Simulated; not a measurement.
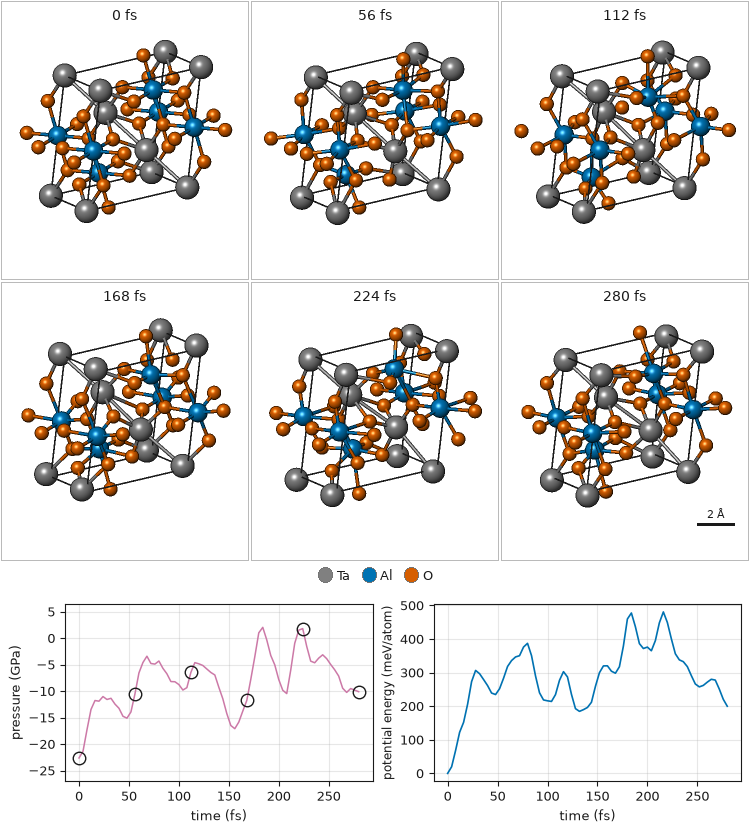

Molecular dynamics of an 18-atom cell of TaAlO4 (set up in Cmmm), 280 fs long. Frames and the history of the run. The picture is a ball-and-stick view of the simulation cell, seen slightly off an axis. Bonds to atoms that aren't drawn are left out.

Computed with an electronic-structure code, DFT PBEsol, scalar-relativistic, plane waves, PAW. Settings: plane-wave cutoff 420 eV; k-point mesh 2 × 2 × 2; Fermi-Dirac smearing 0.224 eV; volume 1.1 times that of the reference cell; Langevin thermostat (NVT); set temperature 2600 K; time step 4 fs; friction 0.05 per fs.

Input file:
```yaml
crystal:
  lattice:
    - [-3.328438584, -3.3858674236, 3.1112385894]
    - [-3.328438584, 3.3858674236, 3.1112385894]
    - [-6.6568771679, 0.0, -3.1112385894]
  atoms:
    - { symbol: Ta, position: [0.3333333333, 0.3333333333, 0.6666666667] }
    - { symbol: Ta, position: [0.6666666667, 0.6666666667, 0.3333333333] }
    - { symbol: Ta, position: [0.0, 0.0, 0.0] }
    - { symbol: Al, position: [0.3333333333, 0.3333333333, 0.1666666667] }
    - { symbol: Al, position: [0.6666666667, 0.6666666667, 0.8333333333] }
    - { symbol: Al, position: [1.0, 1.0, 0.5] }
    - { symbol: O, position: [0.1027326667, 0.1027326667, 0.2054653333] }
    - { symbol: O, position: [0.436066, 0.436066, 0.872132] }
    - { symbol: O, position: [0.7693993333, 0.7693993333, 0.5387986667] }
    - { symbol: O, position: [0.6317703333, 0.0348963333, 0.1666666667] }
    - { symbol: O, position: [0.9651036667, 0.3682296667, 0.8333333333] }
    - { symbol: O, position: [0.298437, 0.701563, 0.5] }
    - { symbol: O, position: [0.0348963333, 0.6317703333, 0.1666666667] }
    - { symbol: O, position: [0.3682296667, 0.9651036667, 0.8333333333] }
    - { symbol: O, position: [0.701563, 0.298437, 0.5] }
    - { symbol: O, position: [0.2306006667, 0.2306006667, 0.4612013333] }
    - { symbol: O, position: [0.563934, 0.563934, 0.127868] }
    - { symbol: O, position: [0.8972673333, 0.8972673333, 0.7945346667] }
basis:
  ecutwfc: 420
kpoints:
  mp_grid: { grid: [2, 2, 2], shift: [0.5, 0.5, 0.5] }
hamiltonian:
  xc: pbesol
scf:
  occupations: { method: fermi_dirac, width: 0.2241 }
  lower_state_search: "off"
  convergence: { dr2_threshold: 1.0e-07 }
output:
  forces: true
  stress: true
md:
  timestep: 4.0
  n_steps: 70
  ensemble: nvt_langevin
  temperature: 2600.0
  initial_velocities: maxwell_boltzmann
  seed: 47658
  friction: 0.05
```

Command:
```bash
dft run input.yaml --threads 4 --pin off --max-ram 5120MiB --backend cpu --events-out ev --progress --plain --runs-dir out
```

**Describe the run.**

Over the second half the temperature averages 2700 K (spread ±411 K). The potential energy in the second half lies on average 330 meV per atom above the first frame. The mean pressure there is −6.9 GPa. Root-mean-square distances from the starting positions over the second half, with the common drift of all atoms taken out: Al 0.41 Å, Ta 0.36 Å, O 0.34 Å. Against the typical shortest distance between atoms in the first frame, about 2.0 Å these are large excursions, but over 280 fs one can't yet tell strong vibration from the start of diffusion. The time step of 4 fs is long for the fastest vibrations here (lightest element oxygen).

The run took 4.3 min on 4 threads of Arm Neoverse N1 (shared host), peak memory 0.68 GiB.
